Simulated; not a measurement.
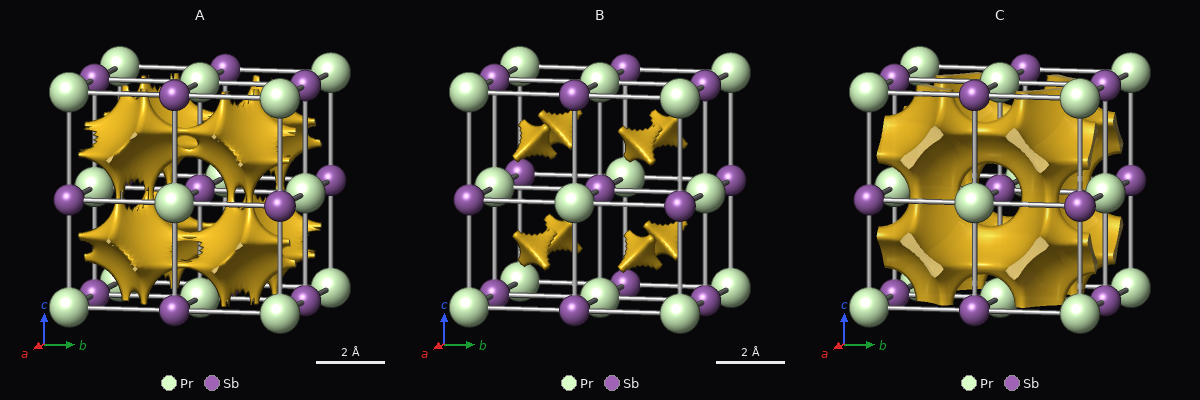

Three surfaces of the space that a probe's centre can reach in PrSb in space group Fm-3m, computed for probe radii of 0.10, 0.20, 0.45 Å, in shuffled order. Pale faces close the region where the drawn box cuts it.

Hard-sphere model; covalent radii (Cordero): Pr 2.03 Å, Sb 1.39 Å.

Origin of the cell: the input geometry of an electronic-structure calculation (not necessarily at equilibrium).

```
CELL_PARAMETERS angstrom
6.38000 0.00000 0.00000
0.00000 6.38000 0.00000
0.00000 0.00000 6.38000
ATOMIC_POSITIONS crystal
Pr 0.00000 0.00000 0.00000
Sb 0.50000 0.00000 0.00000
Pr 0.00000 0.50000 0.50000
Sb 0.50000 0.50000 0.50000
Pr 0.50000 0.00000 0.50000
Sb 0.00000 0.00000 0.50000
Pr 0.50000 0.50000 0.00000
Sb 0.00000 0.50000 0.00000
```

> Which panel belongs to which radius, and what does each show?

C: 0.10 Å, a three-dimensional network, 21 % of the volume. A: 0.20 Å, a three-dimensional network, 13 % of the volume. B: 0.45 Å, isolated pockets that do not connect across cells, 1.6 % of the volume. The larger the probe, the smaller the space left to it.

Time and hardware: the calculation behind this (2 atoms in its input) took 5.6 s of wall time on 2 threads (processor not recorded). The program was a development build.
